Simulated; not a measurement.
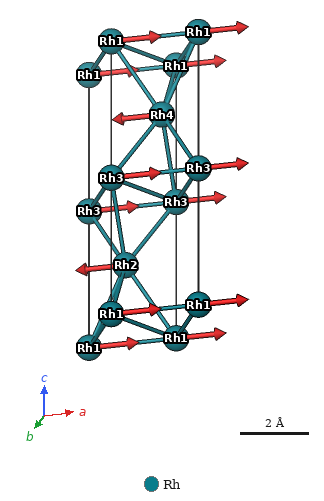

One vibrational mode of a crystal of Rh relaxed at 5 GPa at the zone centre. The red arrows are the displacements of the atoms (eigenvector over the root of the mass), of arbitrary overall length and sign. Style: ball-and-stick. Shown: the cell of the calculation, from a free direction.

Computed with an electronic-structure code, DFT PBEsol, scalar-relativistic, plane waves, PAW. Settings: plane-wave cutoff 420 eV; k-point mesh 18 × 18 × 6; occupations fermi dirac; smearing width 0.15 eV; target pressure 5 GPa; no spin polarisation.

The frequencies depend somewhat on the k-mesh and the smearing.

Question: Give the symmetry, activity and frequency of this mode.

Answer: This is the E₁u mode (doubly degenerate; one member of the set is drawn) at 18.3 meV, optical level 3 of 6, counted from below, infrared-active by symmetry. The Rh (2a) sublattice moves against the Rh (2c) sublattice, along a. In this calculation the crystal has no gap, so free carriers would screen its infrared response.

The PBEsol phonon run behind this took 8.3 min of wall time on one thread of Intel Xeon 6975P-C (Granite Rapids), with a peak memory of 2.5 GiB. The command was `dft run input.yaml --threads 1 --pin off --max-ram 3072MiB --backend cpu --events-out ev --progress --plain --runs-dir out`. The host was shared, and the program was a development build.
